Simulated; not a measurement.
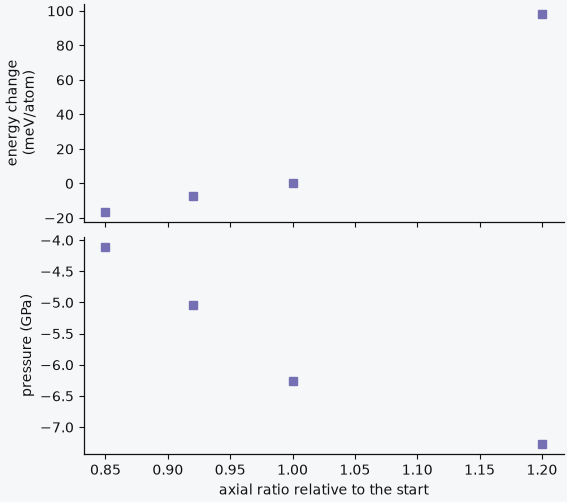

The picture above shows the energy change and pressure against relative axial ratio for TiNi, space group P4/mmm (No. 123).

The given structure:
```
CELL_PARAMETERS angstrom
2.73580 0.00000 0.00000
0.00000 2.73580 0.00000
0.00000 0.00000 3.58141
ATOMIC_POSITIONS crystal
Ti 0.50000 0.50000 0.50000
Ni 0.00000 0.00000 0.00000
```

Method: deformation of a crystal at fixed volume, lengths along the axis scaled against those across it, fractional coordinates fixed, by plane-wave density functional theory with PAW datasets, free energies less that of the undisturbed cell, pressure positive in compression; scalar-relativistic. Level: PBEsol, no spin polarisation.

| setting | value |
| --- | --- |
| wave cutoff | 420 eV |
| k mesh | 20×20×14 |
| occupations | Gaussian |
| smearing width | 0.15 eV |
| k shift | (0, 0, 0) (mesh steps) |
| start | as given |
| path | tetragonal |
| axis direction | (0, 0, 1) (Cartesian unit vector) |

The point at relative axial ratio 1.10 is left out of the plot. What does the calculation give there?

```tsv
axial ratio relative to the start	energy change (meV/atom)	pressure (GPa)
1.10	28	-7.241
```

Keep in mind: no spin polarisation, a magnetic state may lie lower; reference crystal is not relaxed; the atomic fractions, and in a volume scan the shape, are frozen while scaling, which makes layered, chain and framework solids too stiff.

Run times: 5 of the runs behind this (PBEsol single point; inputs of 2 atoms) took 14 to 21 s of wall time each (median 15 s), on one thread (processor not recorded). The program was a development build.
